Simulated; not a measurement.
System: a (010) slab cut from ZrSi₂ (Cmcm), of composition Zr₄Si₁₁ (not the bulk's), ended by Si planes, 15 atoms in the cell. Starting structure of the relaxation:

```
Si Zr
1.0
     3.65677    0.00000    0.00000
     0.00000    3.67426    0.00000
     0.00000    0.00000   33.57264
Si Zr
11 4
Direct
  0.25000 0.50000 0.25318
  0.75000 0.00000 0.25338
  0.25000 0.00000 0.33834
  0.75000 0.00000 0.38516
  0.25000 0.00000 0.47014
  0.75000 0.50000 0.47035
  0.25000 0.50000 0.55597
  0.75000 0.50000 0.60457
  0.25000 0.50000 0.68813
  0.75000 0.00000 0.68778
  0.75000 0.50000 0.72566
  0.75000 0.50000 0.31632
  0.25000 0.50000 0.40718
  0.75000 0.00000 0.53307
  0.25000 0.00000 0.62213
```

Method: DFT PBEsol, scalar-relativistic, plane waves, PAW, no spin polarisation, 8×8×1 k mesh.

What does the potential across the slab give for the work function?

The work function is 4.88 eV at the right face and 5.27 eV at the left. The vacuum levels differ by 0.39 eV, so the slab carries a dipole along its normal. The outermost atoms are 16.3 Å apart, which leaves 17.3 Å of vacuum in a cell 33.6 Å high.

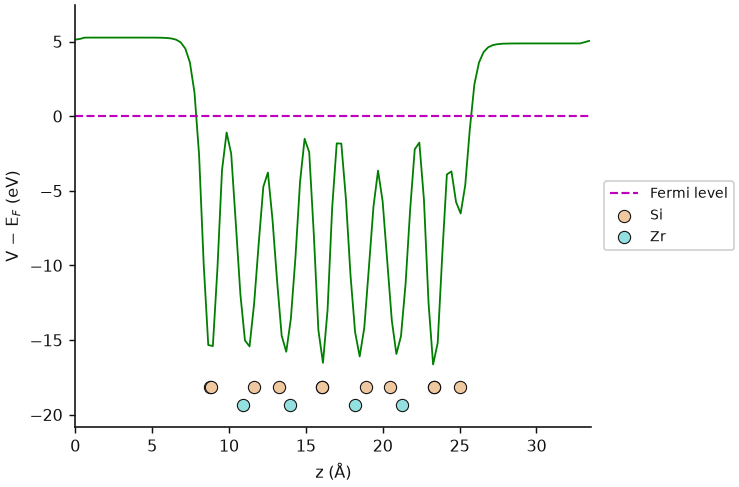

Plane-averaged electrostatic potential energy of an electron across the slab; circles at the bottom mark the heights of the atoms (positions after relaxation).

The PBEsol relaxation behind this (15 atoms in its input) needed 4.7 min of wall time on 2 threads of Intel Xeon Platinum 8259CL (Skylake/Cascade Lake), with a peak memory of 1 GiB. The command was `dft run input.yaml --threads 2 --pin off --max-ram 5120MiB --backend cpu --events-out ev --progress --plain --runs-dir out`. The host was shared, so the time is rough. The program was a development build.
